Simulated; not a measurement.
# Si53O (cell with a defect): what the fields show

Input

```
crystal:
  lattice:
    - [-8.2045149753, 8.2045149753, 0.0]
    - [0.0, 8.2045149753, -8.2045149753]
    - [-8.2045149753, 0.0, -8.2045149753]
  atoms:
    - { symbol: O, position: [0.246934343, 0.9203979804, 0.9174080547] }
    - { symbol: Si, position: [0.25, 0.5833333333, 0.9166666667] }
    - { symbol: Si, position: [0.25, 0.9166666667, 0.5833333333] }
    - { symbol: Si, position: [0.25, 0.25, 0.9166666667] }
    - { symbol: Si, position: [0.25, 0.5833333333, 0.5833333333] }
    - { symbol: Si, position: [0.25, 0.9166666667, 0.25] }
    - { symbol: Si, position: [0.25, 0.25, 0.5833333333] }
    - { symbol: Si, position: [0.25, 0.5833333333, 0.25] }
    - { symbol: Si, position: [0.25, 0.25, 0.25] }
    - { symbol: Si, position: [0.5833333333, 0.9166666667, 0.9166666667] }
    - { symbol: Si, position: [0.5833333333, 0.5833333333, 0.9166666667] }
    - { symbol: Si, position: [0.5833333333, 0.9166666667, 0.5833333333] }
    - { symbol: Si, position: [0.5833333333, 0.25, 0.9166666667] }
    - { symbol: Si, position: [0.5833333333, 0.5833333333, 0.5833333333] }
    - { symbol: Si, position: [0.5833333333, 0.9166666667, 0.25] }
    - { symbol: Si, position: [0.5833333333, 0.25, 0.5833333333] }
    - { symbol: Si, position: [0.5833333333, 0.5833333333, 0.25] }
    - { symbol: Si, position: [0.5833333333, 0.25, 0.25] }
    - { symbol: Si, position: [0.9166666667, 0.9166666667, 0.9166666667] }
    - { symbol: Si, position: [0.9166666667, 0.5833333333, 0.9166666667] }
    - { symbol: Si, position: [0.9166666667, 0.9166666667, 0.5833333333] }
    - { symbol: Si, position: [0.9166666667, 0.25, 0.9166666667] }
    - { symbol: Si, position: [0.9166666667, 0.5833333333, 0.5833333333] }
    - { symbol: Si, position: [0.9166666667, 0.9166666667, 0.25] }
    - { symbol: Si, position: [0.9166666667, 0.25, 0.5833333333] }
    - { symbol: Si, position: [0.9166666667, 0.5833333333, 0.25] }
    - { symbol: Si, position: [0.9166666667, 0.25, 0.25] }
    - { symbol: Si, position: [0.1686348174, 0.8370412634, 0.1578970377] }
    - { symbol: Si, position: [0.1666666667, 0.5, 0.1666666667] }
    - { symbol: Si, position: [0.1615670622, 0.8341041065, 0.8438942729] }
    - { symbol: Si, position: [0.1666666667, 0.1666666667, 0.1666666667] }
    - { symbol: Si, position: [0.1666666667, 0.5, 0.8333333333] }
    - { symbol: Si, position: [0.1666666667, 0.8333333333, 0.5] }
    - { symbol: Si, position: [0.1634615314, 0.1803307522, 0.8251702274] }
    - { symbol: Si, position: [0.1666666667, 0.5, 0.5] }
    - { symbol: Si, position: [0.1666666667, 0.1666666667, 0.5] }
    - { symbol: Si, position: [0.5, 0.8333333333, 0.1666666667] }
    - { symbol: Si, position: [0.5, 0.5, 0.1666666667] }
    - { symbol: Si, position: [0.499936381, 0.8377639345, 0.8285436027] }
    - { symbol: Si, position: [0.5, 0.1666666667, 0.1666666667] }
    - { symbol: Si, position: [0.5, 0.5, 0.8333333333] }
    - { symbol: Si, position: [0.5, 0.8333333333, 0.5] }
    - { symbol: Si, position: [0.5, 0.1666666667, 0.8333333333] }
    - { symbol: Si, position: [0.5, 0.5, 0.5] }
    - { symbol: Si, position: [0.5, 0.1666666667, 0.5] }
    - { symbol: Si, position: [0.8333333333, 0.8333333333, 0.1666666667] }
    - { symbol: Si, position: [0.8333333333, 0.5, 0.1666666667] }
    - { symbol: Si, position: [0.8333333333, 0.8333333333, 0.8333333333] }
    - { symbol: Si, position: [0.8333333333, 0.1666666667, 0.1666666667] }
    - { symbol: Si, position: [0.8333333333, 0.5, 0.8333333333] }
    - { symbol: Si, position: [0.8333333333, 0.8333333333, 0.5] }
    - { symbol: Si, position: [0.8333333333, 0.1666666667, 0.8333333333] }
    - { symbol: Si, position: [0.8333333333, 0.5, 0.5] }
    - { symbol: Si, position: [0.8333333333, 0.1666666667, 0.5] }
  host:
    lattice:
      - [0.0, 2.7348383251, 2.7348383251]
      - [2.7348383251, 0.0, 2.7348383251]
      - [2.7348383251, 2.7348383251, 0.0]
    atoms:
      - { symbol: Si, position: [0.75, 0.75, 0.75] }
      - { symbol: Si, position: [0.5, 0.5, 0.5] }
basis:
  ecutwfc: 420
  xc_grid: 2
kpoints:
  mp_grid: { grid: [2, 2, 2], shift: [0.0, 0.0, 0.0] }
hamiltonian:
  xc: pbe
scf:
  occupations: { method: gaussian, width: 0.01 }
output:
  forces: true
  stress: false
  eigenvalues: true
  charged_corrections:
    defect_position: [0.25, 0.91666667, 0.91666667]
    epsilon: [[12.9813, 0.0, 0.0], [0.0, 12.9813, 0.0], [0.0, 0.0, 12.9813]]
  write_density: true
  write_potential: true
  elf: true
  volumetric_format: npy
relax:
  adjacent_minimum: "off"
  f_tol: 0.025
  max_steps: 60
```

Run with:

```sh
dft run input.yaml --threads 4 --pin off --max-ram 10240MiB --backend cpu --events-out ev --progress --plain --runs-dir out
```

The fields are those of the relaxed geometry.

Computed with DFT PBE, scalar-relativistic, plane waves, PAW.

The density is the valence pseudo-density of a PAW calculation; it isn't the true density close to the nuclei.

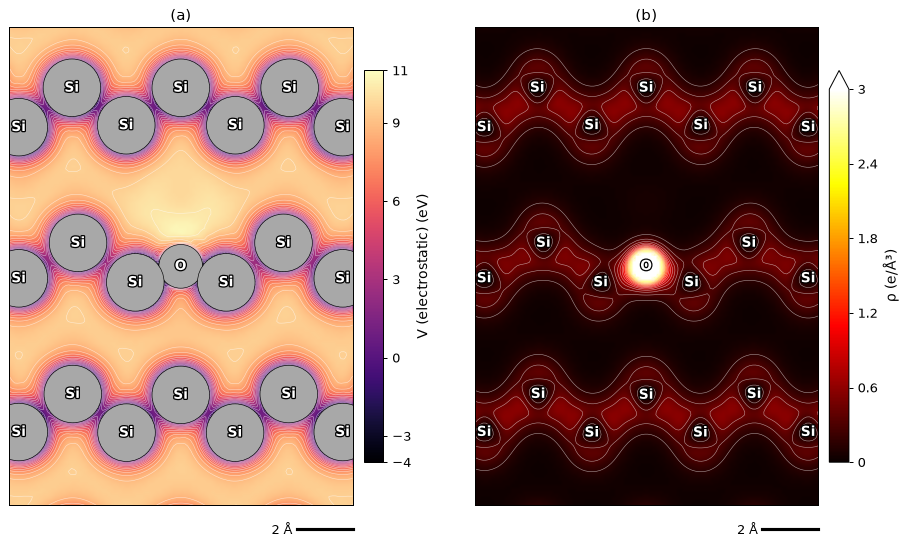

Figure 1. (a) electrostatic potential (local pseudopotential plus Hartree) felt by an electron; (b) valence electron density on the (11̄0) plane of the calculation cell. Grey discs cover the atomic cores in the potential map.

What does the map show?

Atoms in the plane: O and Si. Si–O (1.73 Å): ρ at the midpoint is about 0.97 e/Å³. Si–Si (2.36 Å): the density is about 0.56 e/Å³ at the midpoint. Si–Si (2.37 Å): ρ is about 0.56 e/Å³ halfway. Si–Si (2.47 Å): the density is about 0.48 e/Å³ at the midpoint. Between the atoms the lowest density in this plane is 0.02 e/Å³. Outside the cores the potential energy rises away from the atoms and is highest about 1.3 Å from the nearest atoms; its zero is arbitrary.

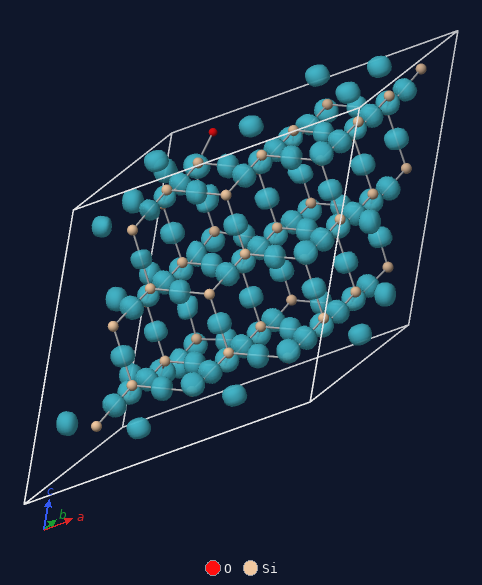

Figure 2. Isosurface of the electron localisation function at 0.9 (cyan), seen slightly off an axis. Core shells and regions of very low density are left out. Sticks mark near contacts.

Describe the localisation domains.

The surface consists of 104 regions between bonded Si–Si atoms (shared pairs), counted in one cell of 54 atoms. Regions shared between cells count once. Profiles from the grid: Si–O (1.73 Å): the ELF peaks at about 0.85 between the atoms; a polar covalent bond. Si–Si (2.34 Å): the ELF peaks at about 0.95 between the atoms: a covalent bond.

The PBE relaxation behind this (54 atoms in its input) took 8.6 min on 4 threads of Arm Neoverse V1, with a peak memory of 4.6 GiB. The machine was shared, so the time is rough. The program was a development build.
